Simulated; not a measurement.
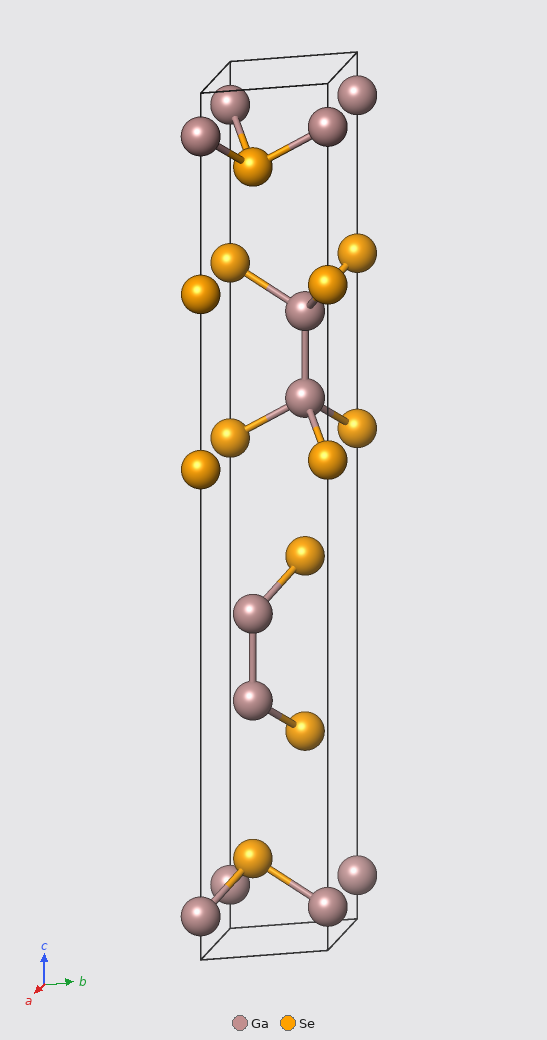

Drawn in the ball-and-stick manner and seen slightly off an axis. Thin lines show the conventional unit cell, with boundary atoms drawn in all their periodic places.

### Read off the composition.

GaSe. The cell holds 6 Ga, 6 Se, counting shared atoms by their share.

### Which of the Bravais lattices applies?

Rhombohedral (trigonal R) lattice; the crystal system is trigonal.

### Which space group does it belong to?

R3m (No. 160), with Ga on 3a, Ga on 3a, Se on 3a and Se on 3a.

### What does the coordination shell of Se look like?

Three Ga in a trigonal pyramidal arrangement.

### What lies around Ga?

Each Ga has three Se and one Ga in a distorted tetrahedral arrangement.

### How far does the bonding extend?

The contacts within bonding distance build GaSe layers parallel to (001).

It derives from a structure listed in the Materials Project. The cell was then strained or its atoms displaced on purpose. An electronic-structure calculation with the program was run on it.

At this level of theory the cell isn't at rest (compressed, at 7 GPa), so its distances can differ from those at equilibrium, the more so the softer the solid.

The HSE06 single point behind this (4 atoms in its input) took 4.9 min (wall time) on 4 threads of Arm Neoverse V1, with a peak memory of 3.8 GiB. Command: `dft run input.yaml --threads 4 --pin off --max-ram 4608MiB --backend cpu --events-out ev --progress --plain --runs-dir out`. The host was shared, and the program was a development build.
